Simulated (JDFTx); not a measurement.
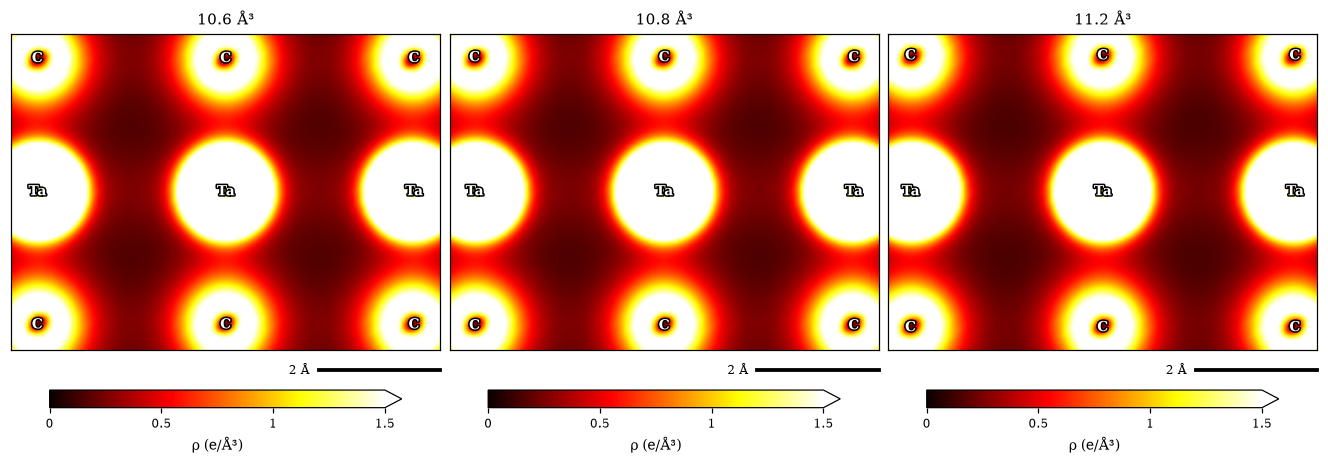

TaC. The valence charge density (pseudo) of cells scaled evenly to different volumes (given per atom above each panel), on the (011̄) plane of each (indices in the axes of the cell below), at one length scale and on one colour scale.

The calculation used Kohn-Sham DFT of a periodic cell, PBE, PseudoDojo-SR-PBE-0.5-standard in JDFTx 1.7.0 (patched build).

Core electrons are replaced by pseudopotentials, and the valence fields are smoothed inside the atomic spheres.

The largest cell:

```
CELL_PARAMETERS angstrom
0.00000 2.25225 2.25225
2.25225 0.00000 2.25225
2.25225 2.25225 0.00000
ATOMIC_POSITIONS crystal
Ta 0.00000 0.00000 0.00000
C 0.50000 0.50000 0.50000
```

| volume (Å³/atom) | Ta–C contact in the plane (Å) | ρ at its midpoint (e/Å³) | pressure (GPa) | 
| --- | --- | --- | --- |
| 10.55 | 2.193 | 0.606 | 21.9 | 
| 10.77 | 2.208 | 0.588 | 13.8 | 
| 10.99 | 2.223 | ? | ? | 
| 11.21 | 2.238 | 0.557 | −0.3 | 
| 11.42 | 2.252 | 0.542 | −6.3 | 

**What values belong in the row with question marks?**

Over the known rows ln ρ falls by 1.87 per Å of Ta–C distance (a least-squares line), which gives 0.572 e/Å³ at 2.223 Å; the calculation gives 0.572 e/Å³. For the pressure, a straight line in volume between the neighbouring rows gives 6.8 GPa; the calculation gives 6.4, lower because pressure rises ever faster on compression.

Time and hardware: 5 timed runs behind this (PBE equation of state; inputs of 2 atoms) took 46 to 50 s of wall time each (median 49 s), on one thread of Arm Neoverse V1. Launch command: `jdftx -c 1 -i TaC.in -o TaC.out`. The hosts were shared, so the times are rough.
